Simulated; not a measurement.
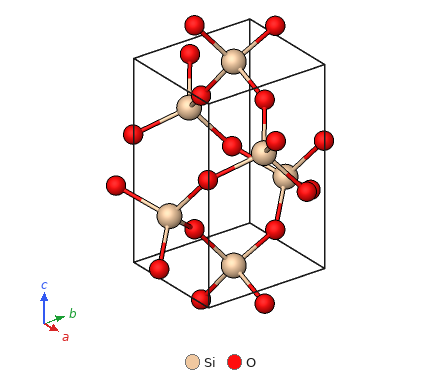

SiO2, space group P3_121 (No. 152), a = 5.020 Å, b = 5.020 Å, c = 5.509 Å, α = 90.00°, β = 90.00°, γ = 120.00°

```
site  Wyckoff       x       y       z
  Si       3a  0.5235  0.5235  0.0000
   O       6c  0.2558  0.4145  0.7946
```

Origin: coordinates from a relaxation with DFT, PBE, plane waves, PAW.

Compute the Voronoi cell of each site (no radii): faces and volume.

```csv
site,faces above 1 % of the sphere,volume (Å³),solid angle by neighbour (%)
Si,4,7.38,O 100
O,14,16.35,O 50 Si 50
```

Weighted by multiplicity the volumes add up to the cell volume, 120.2 Å³.

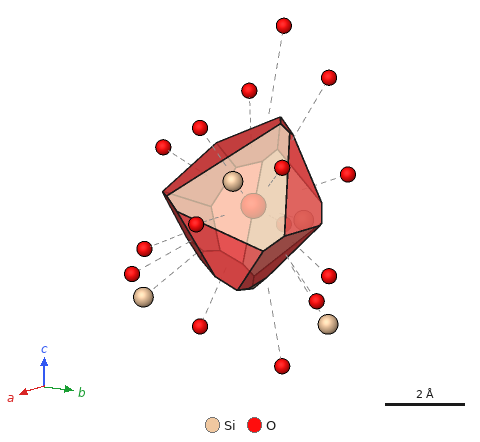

The computed Voronoi cell of O, with the neighbours that bound it.

Time and hardware: the PBE relaxation behind this (9 atoms in its input) took 26 s (wall time) on 2 threads of AMD EPYC 7R13 (Zen 3), with a peak memory of 0.52 GiB. The host was shared, and the program was a development build.
